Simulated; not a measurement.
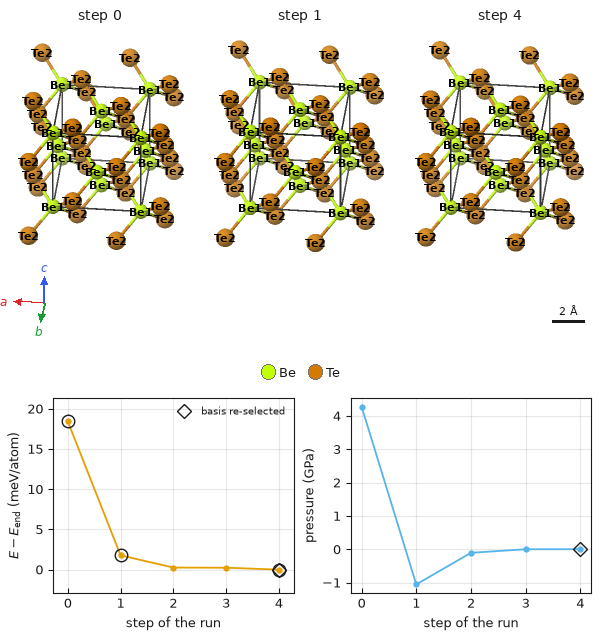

Frames of a relaxation of crystalline BeTe (set up in F-43m), marked on the history of the run. The picture is a ball-and-stick view of the conventional cell (4 times the calculation's cell), seen from a free direction. Lengths and directions refer to the drawn axes.

All numbers below come from DFT PBE, scalar-relativistic, plane waves, PAW.

The input:
```yaml
crystal:
  lattice:
    - [0.0, 2.77, 2.77]
    - [2.77, 0.0, 2.77]
    - [2.77, 2.77, 0.0]
  atoms:
    - { symbol: Be, position: [0.0, 0.0, 0.0] }
    - { symbol: Te, position: [0.25, 0.25, 0.25] }
basis:
  ecutwfc: 420
kpoints:
  mp_grid: { grid: [8, 8, 8] }
hamiltonian:
  xc: pbe
scf:
  occupations: { method: gaussian, width: 0.02 }
output:
  forces: true
  stress: true
  eigenvalues: true
relax:
  adjacent_minimum: "off"
  f_tol: 0.005
  max_steps: 80
  cell: { stress_tol: 0.05 }
```

Launched with:
```bash
dft run input.yaml --threads 1 --pin off --max-ram 2560MiB --backend cpu --events-out ev --progress --plain --runs-dir out
```

What happens along the run?

Answer. Over 3 accepted moves (4 points after the start) the energy falls by 18.4 meV per atom. All forces vanish by symmetry, so only the cell relaxes. Pressure: 4.28 GPa at the start and 0.00 GPa at the end. The SCF was repeated once at an unchanged geometry on a basis and grid sized afresh for the cell, which shifted the energy by 0.2 meV per atom at most. The atoms keep their places relative to the cell (all moves are under 0.005 Å). The volume changes by +6.9 %, with a = b = c 5.540 → 5.664 Å (+2.2 %). Among the contacts that change: Be1–Te2 2.399 → 2.452 Å. The space group stays F-43m (No. 216). Energy changes below include the shifts from bases selected anew. From step 0 to 1: volume +8.9 %, energy −16.6 meV per atom. From step 1 to 4: volume −1.9 %, energy −1.8 meV per atom.

```json
{"step": "0", "E − E(0), meV/atom": "0.00", "pressure, GPa": "4.28", "volume, Å³/atom": "21.254", "note": ""}
{"step": "1", "E − E(0), meV/atom": "-16.64", "pressure, GPa": "-1.05", "volume, Å³/atom": "23.155", "note": ""}
{"step": "2", "E − E(0), meV/atom": "-18.17", "pressure, GPa": "-0.10", "volume, Å³/atom": "22.753", "note": ""}
{"step": "3", "E − E(0), meV/atom": "-18.19", "pressure, GPa": "0.00", "volume, Å³/atom": "22.710", "note": ""}
{"step": "4", "E − E(0), meV/atom": "-18.42", "pressure, GPa": "0.00", "volume, Å³/atom": "22.710", "note": "same geometry, new basis"}
```

Timing: a run of the PBE cell relaxation behind this (2 atoms in its input) needed 9.1 s of wall time on one thread of Arm Neoverse V2. The host was shared, so the time is rough. The program was a development build.
